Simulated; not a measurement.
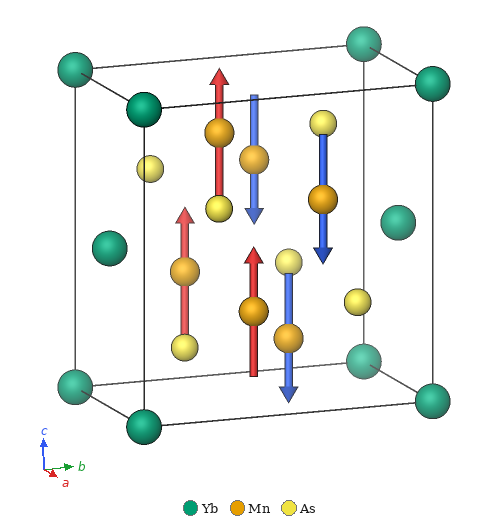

The image is a spheres-only drawing of a crystal, viewed slightly off an axis. Lines trace the edges of the cell (the run's own, in a reduced setting). Arrows are the site magnetic moments above 0.25 μB (those induced on non-metal atoms are left out); longer means larger, and red and blue are up and down (without spin-orbit coupling the axis itself is arbitrary).

This is the lowest state found for YbMn₂As₂. Level of theory and settings: DFT, PAW plane waves, PBE, wavefunction cutoff 420 eV, k-points about 0.34 Å⁻¹ apart, Fermi-Dirac smearing of 0.016 eV, collinear spins.

Classify the order and state the moments.

Answer. Antiferromagnetic (within this cell). Site moments: 2 Mn +3.6 μB and 2 Mn −3.6 μB. The net spin moment of the whole cell is 0.0 μB.

The picture shows a structure as deposited in the Crystallography Open Database, scaled to 99.3 % of the listed volume; the geometry isn't optimised. The program was used for an electronic-structure calculation on it.

The run behind this (10 atoms in its input) took 1.9 min (wall time) on 2 threads (processor not recorded). The program was a development build.
